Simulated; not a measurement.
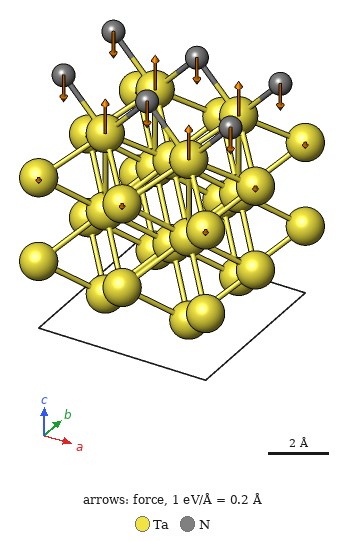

Starting geometry of a slab of composition Ta₅N (cut from the Im-3m phase) with the computed forces as orange arrows. A ball-and-stick model of the 2 × 2 repeat of the cell, outlined in the plane, without the vacuum, seen from a free direction.

Case: N put at a bridge Ta-Ta site. The slab is the (1 0 0) face of Ta with N on it. 2 atoms are held fixed.

Level of theory: DFT PBEsol, scalar-relativistic, plane waves, PAW.

The input:
```yaml
crystal:
  lattice:
    - [3.2805195246, 0.0, 0.0]
    - [0.0, 3.2805195246, 0.0]
    - [0.0, 0.0, 25.5610390493]
  atoms:
    - { symbol: Ta, position: [0.5, 0.5, 0.3325373427] }
    - { symbol: Ta, position: [0.0, 0.0, 0.3967076512] }
    - { symbol: Ta, position: [0.5, 0.5, 0.4611411122] }
    - { symbol: Ta, position: [0.0, 0.0, 0.5263369554] }
    - { symbol: Ta, position: [0.5, 0.5, 0.5815099114] }
    - { symbol: "N", position: [0.0, 0.5, 0.6511471432] }
basis:
  ecutwfc: 420
kpoints:
  mp_grid: { grid: [9, 9, 1] }
hamiltonian:
  xc: pbesol
scf:
  occupations: { method: gaussian, width: 0.1 }
output:
  forces: true
  eigenvalues: true
  write_density: true
  write_potential: true
  elf: true
  volumetric_format: npy
relax:
  adjacent_minimum: "off"
  f_tol: 0.03
  max_steps: 70
  constraints: [{ sites: [0, 1] }]
efield:
  axis: 3
  dipole_correction: true
  ramp_width: 0.04
```

Run as
```bash
dft run input.yaml --threads 1 --pin off --max-ram 2560MiB --backend cpu --events-out ev --progress --plain --runs-dir out
```

Q: What follows when this structure is relaxed?

A: It isn't relaxed: the largest force vector, on Ta5, is 6.94 eV/Å. The atoms end up moving mostly along the starting forces (cosine between the two patterns 0.97). Over 5 geometry steps the energy falls by 3.542 eV per cell of the calculation. The largest force component left free by the constraints goes from 6.9 to 0.0021 eV/Å. The atom that moves furthest is N6 (0.45 Å along the normal (−c)). By element the largest moves are N 0.45 Å, Ta 0.36 Å. The lattice vectors keep their values. Near-neighbour distances that change, for instance: Ta5–N6 2.421 → 1.906 Å, Ta3–Ta5 3.077 → 3.447 Å, Ta4–Ta5 2.715 → 2.976 Å, Ta2–Ta4 3.313 → 3.219 Å. Bond angles that change, for instance: Ta5–N6–Ta5 85.3° → 118.8°, N6–Ta5–N6 85.3° → 118.8°, Ta4–Ta5–Ta4 117.4° → 102.4°. Cost: 2.9 min on 1 thread of Arm Neoverse V2 (shared host), peak memory 0.56 GiB.

Limits of the set-up: the periodic images lie only 3.3 Å apart, so the values are limited by the cell's size.
